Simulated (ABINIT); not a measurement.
System: SnP, space group Fm-3m (No. 225).

The given structure:
```
Sn P
1.0
     0.00000    2.77934    2.77934
     2.77934    0.00000    2.77934
     2.77934    2.77934    0.00000
Sn P
1 1
Direct
  0.50000 0.50000 0.50000
  0.00000 0.00000 0.00000
```

How it was computed, with ABINIT 10.8.3: plane-wave DFT, no spin polarisation; energies at scaled volumes of the given cell, shape and fractions fixed, counted from the fit's minimum, third-order Birch-Murnaghan fit. Level: PBE.

k mesh 8×8×8; occupations Fermi–Dirac; smearing width 0.05 eV; potentials JTH PAW PBE v2.0; wave cutoff 598.7 eV; program settings ecut fine grid 1197.3 eV.

Predict the energy and pressure against volume. The volume takes the values 20.18, 20.61, 21.04, 21.47, 21.90, 22.33, 22.76 Å³/atom.

A third-order Birch–Murnaghan fit gives V0 = 21.88 Å³/atom, B0 = 70.1 GPa and B′ = 5.5. The energy is 34.24 meV/atom at volume 20.18 Å³/atom and 7.14 meV/atom at 22.76 Å³/atom; the lowest computed point is at volume 21.90 Å³/atom (0.01 meV/atom). The pressure falls from 7.02 GPa at volume 20.18 Å³/atom to −2.53 GPa at 22.76 Å³/atom, and changes sign near 21.87 Å³/atom.

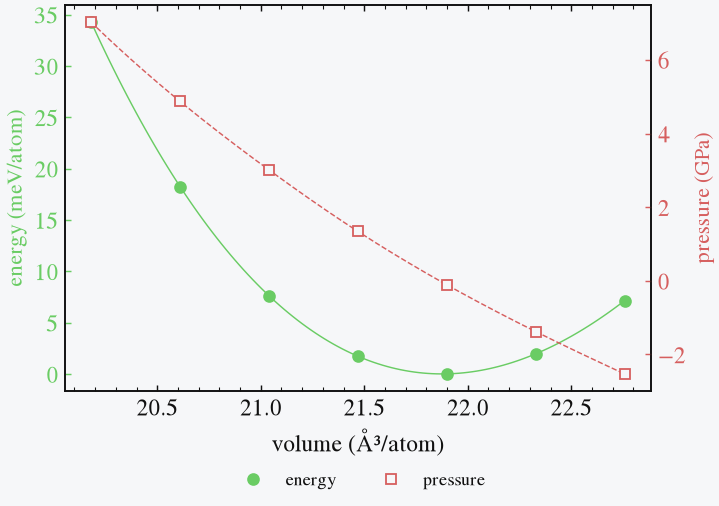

Limits of the calculation: pressures at fixed basis lie under the slope of the energies.

The PBE equation of state behind this (2 atoms in its input) took 99 s (wall time) on one thread of Arm Neoverse V1. Command: `abinit run.abi > log 2>&1`. The host was shared with other jobs.
